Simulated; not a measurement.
## Electronic structure of Ti$_{3}$O in real space

```cif
data_structure
_symmetry_space_group_name_H-M 'P 1'
_symmetry_Int_Tables_number 1
_cell_length_a 5.1305
_cell_length_b 5.1305
_cell_length_c 4.9008
_cell_angle_alpha 90.000
_cell_angle_beta 90.000
_cell_angle_gamma 120.000
_cell_volume 111.72
loop_
_atom_site_label
_atom_site_type_symbol
_atom_site_fract_x
_atom_site_fract_y
_atom_site_fract_z
_atom_site_occupancy
Ti1 Ti 0.00000 0.67080 0.75000 1
Ti2 Ti 0.00000 0.32920 0.25000 1
Ti3 Ti 0.67080 0.00000 0.75000 1
Ti4 Ti 0.67080 0.67080 0.25000 1
Ti5 Ti 0.32920 0.32920 0.75000 1
Ti6 Ti 0.32920 0.00000 0.25000 1
O1 O 0.00000 0.00000 0.50000 1
O2 O 0.00000 0.00000 0.00000 1
```

Space group P6₃/mcm; a structure taken from a database or generated by program, which may or may not match a known phase; computed pressure about −6 GPa in this cell; computed without spin polarisation.

Theory: DFT PBEsol, scalar-relativistic, plane waves, PAW.

Core electrons are frozen (PAW), and the valence fields are smoothed inside the atomic spheres.

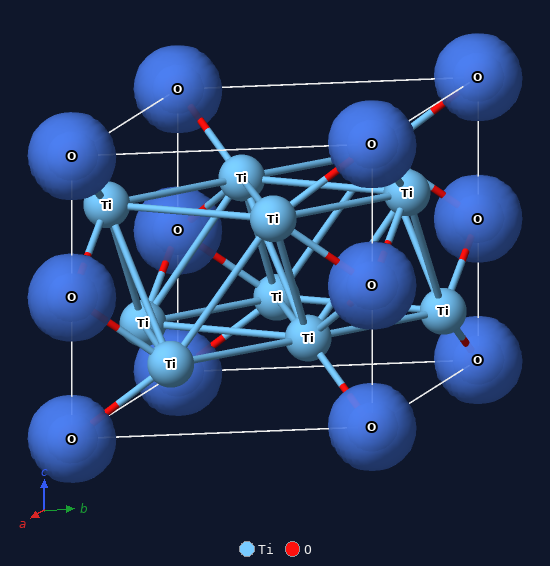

Figure 1. Isosurface of the ELF at 0.75 (blue), seen slightly off an axis. Core shells and regions of very low density are left out. Sticks mark near contacts.

Where are the electrons localised?

At this value the surface marks out two regions wrapped around O (the valence shell of each), counted in one cell of 8 atoms. Any copies at cell faces, edges or corners count once. Along the contacts the grid gives the following. Ti–O (2.09 Å): the ELF peaks at about 0.80 in the valence shell of O, 0.6 Å from its nucleus, and is about 0.15 at the midpoint (no shared electron pair shows on this line). Ti–Ti (2.93 Å): the ELF is about 0.10 at the midpoint (no localised pair shows between them).

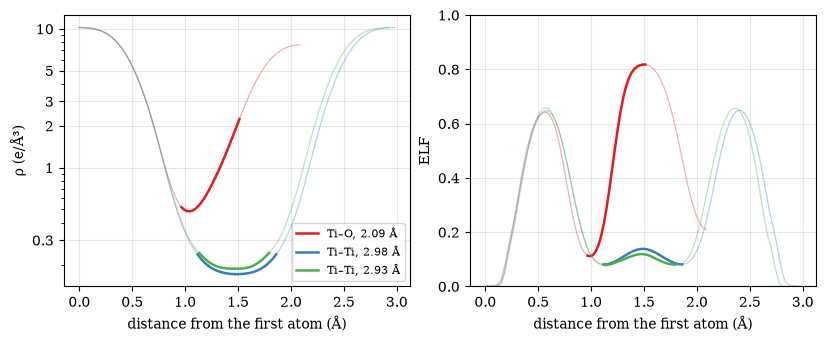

Figure 2. Valence charge density (pseudo) and electron localisation function along straight lines between neighbouring atoms. Thin, pale parts lie inside the atomic spheres.

Compare the contacts.

Ti–O (2.09 Å): the density is about 0.48 e/Å³ at the midpoint; the ELF peaks at about 0.80 in the valence shell of O, 0.6 Å from its nucleus, and is about 0.15 at the midpoint (no shared electron pair shows on this line).
Ti–Ti (2.98 Å): the density is about 0.17 e/Å³ at the midpoint; the ELF is about 0.15 at the midpoint: no localised pair shows between them.
Ti–Ti (2.93 Å): ρ is about 0.19 e/Å³ halfway; the ELF is about 0.10 at the midpoint; no localised pair shows between them.

How much charge does the calculation move between the atoms?

Electrons move from Ti towards O. Bader charges: Ti +0.47 and O −1.42 e.

Does the calculation give a band gap?

It has no gap at the Fermi level in this calculation; for some compounds with open d or f shells that is a failure of the functional, or of the magnetic order tried, and not a property.

The PBEsol single point behind this (8 atoms in its input) needed 2.8 min of wall time on one thread of Arm Neoverse V2, with a peak memory of 0.92 GiB. Command: `dft run input.yaml --threads 1 --pin off --max-ram 2560MiB --backend cpu --events-out ev --progress --plain --runs-dir out`. The host was shared, so the time is rough. The program was a development build.
